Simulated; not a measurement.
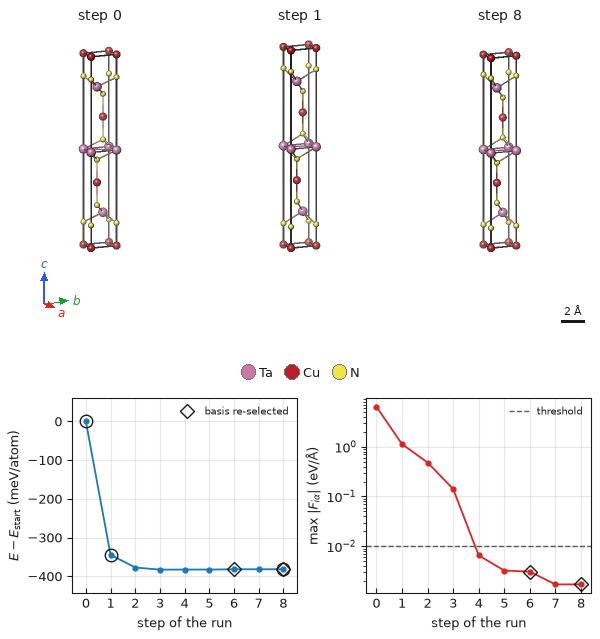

Frames of a relaxation of solid TaCuN₂ (set up in R-3m), marked on the history of the run. A ball-and-stick model of the conventional cell (3 times the calculation's cell), seen slightly off an axis. Lengths and directions refer to the drawn axes.

The run lets cell and atoms move.

These are results of Kohn-Sham DFT of a periodic cell, PBEsol, built-in PAW, not measurements.

Input
```yaml
crystal:
  lattice:
    - [1.568, 0.9052852221, 5.8126666667]
    - [-1.568, 0.9052852221, 5.8126666667]
    - [0.0, -1.8105704442, 5.8126666667]
  atoms:
    - { symbol: Ta, position: [0.5, 0.5, 0.5] }
    - { symbol: Cu, position: [0.0, 0.0, 0.0] }
    - { symbol: "N", position: [0.881, 0.881, 0.881] }
    - { symbol: "N", position: [0.119, 0.119, 0.119] }
hamiltonian:
  xc: pbesol
  pseudopotentials: { kind: paw }
kpoints:
  mp_grid: { grid: [10, 10, 10] }
scf:
  occupations: { method: fermi_dirac, width: 0.05 }
output:
  forces: true
  stress: true
  eigenvalues: true
relax:
  f_tol: 0.01
  max_steps: 40
  cell: { stress_tol: 0.05, p_target: 2.0 }
```

Launched with:
```bash
dft run input.yaml --threads 2 --pin off --max-ram 5632MiB --backend cpu --events-out ev --progress --plain --runs-dir out
```

### Describe the path.

The largest moves relative to the cell, 0.24 Å, are those of N atoms. Cu and Ta stay in place. The drawn cell changes as follows: a = b 3.136 → 3.110 Å (−0.8 %), c 17.438 → 17.310 Å (−0.7 %); the volume changes by −2.4 %. Among the contacts that change: Cu–N 2.075 → 1.825 Å, N–Ta 1.992 → 2.085 Å, Ta–Ta 3.136 → 3.110 Å. Bond angles that change, for instance: Ta–N–Ta 103.8° → 96.4°, Ta–N–Cu 114.7° → 120.6°. The space group stays R-3m (No. 166). The energy falls by 382 meV per atom in 6 accepted moves (8 points after the start). With the target pressure of 2 GPa, the enthalpy E + pV changes by −385 meV per atom. Largest force component: 6.4 eV/Å at the start, 0.0017 eV/Å at the end. The pressure goes from 17.57 to 2.01 GPa. At 2 points the geometry stayed and the basis and grid were re-selected for the new cell (energy shift of 0.7 meV per atom at most each time). The run took 43 s on 2 threads of Arm Neoverse V1 (shared host), peak memory 0.45 GiB. From step 0 to 1: N atoms move most (0.20 Å), volume +1.4 %, energy −344 meV per atom. From step 1 to 8: N atoms move most (0.04 Å), volume −3.7 %, energy −37.4 meV per atom.
